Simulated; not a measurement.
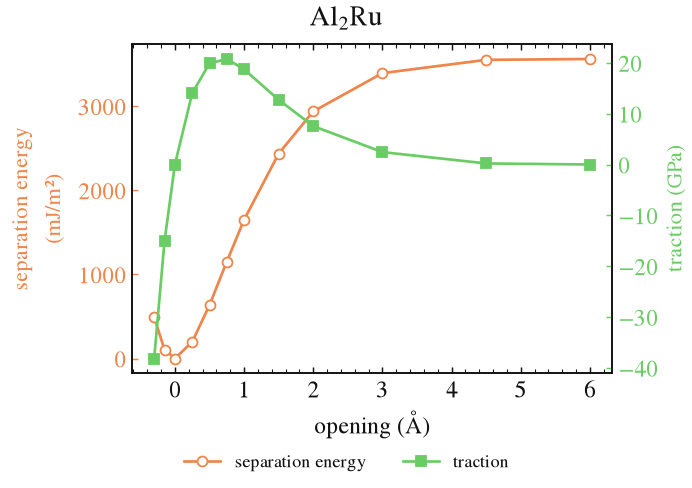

The picture above shows the separation energy and traction against opening for Al₂Ru, space group I4/mmm (No. 139).

The given structure:
```yaml
crystal:
  lattice:
    - [-3.12136, 0.00000, 0.00000]
    - [0.00000, -3.12136, 0.00000]
    - [0.00000, 0.00000, 16.84621]
  atoms:
    - { symbol: Al, position: [0.50000, 0.50000, 0.45454] }
    - { symbol: Al, position: [0.00000, 0.00000, 0.20454] }
    - { symbol: Al, position: [0.50000, 0.50000, 0.95454] }
    - { symbol: Al, position: [0.00000, 0.00000, 0.70454] }
    - { symbol: Al, position: [0.00000, 0.00000, 0.04546] }
    - { symbol: Al, position: [0.50000, 0.50000, 0.79546] }
    - { symbol: Al, position: [0.00000, 0.00000, 0.54546] }
    - { symbol: Al, position: [0.50000, 0.50000, 0.29546] }
    - { symbol: Ru, position: [0.00000, 0.00000, 0.37500] }
    - { symbol: Ru, position: [0.50000, 0.50000, 0.12500] }
    - { symbol: Ru, position: [0.00000, 0.00000, 0.87500] }
    - { symbol: Ru, position: [0.50000, 0.50000, 0.62500] }
```

Calculation: rigid opening of a crystal across a plane by lengthening cell vector c along the normal, one cut a cell, unrelaxed, by plane-wave density functional theory with PAW datasets, free energies less that of the undisturbed cell; scalar-relativistic. Level: PBEsol, no spin polarisation.

```tsv
setting	value
wave cutoff	420 eV
k mesh	15×15×3
occupations	Gaussian
smearing width	0.15 eV
k shift	(0, 0, 0) (mesh steps)
start	relaxed
height of the cut	0 (fraction of cell vector c)
```

Q: What work of separation does the curve reach?

A: The energy levels off at about 3560 mJ/m², the work of separating the two rigid halves, or 1780 mJ/m² for each new face on average.

Q: Is the starting structure at a minimum along this coordinate?

A: Yes: the energy rises on both sides of the starting structure, which is therefore a minimum along this path.

Q: What does the traction do across the range?

A: It goes from −38.17 GPa at opening −0.30 Å to 0.01 GPa at 6.00 Å, not monotonically, with a high of 20.77 GPa at 0.75 Å.

Timing: 12 of the runs behind this (PBEsol single point; inputs of 12 atoms) took 12 to 21 s of wall time each (median 14 s), on 2 threads of Intel Xeon Platinum 8488C (Sapphire Rapids). Launch command: `dft run input.yaml --threads 2 --pin off --max-ram 5120MiB --backend cpu --events-out ev --progress --plain --runs-dir out`. The hosts were shared, and the program was a development build.
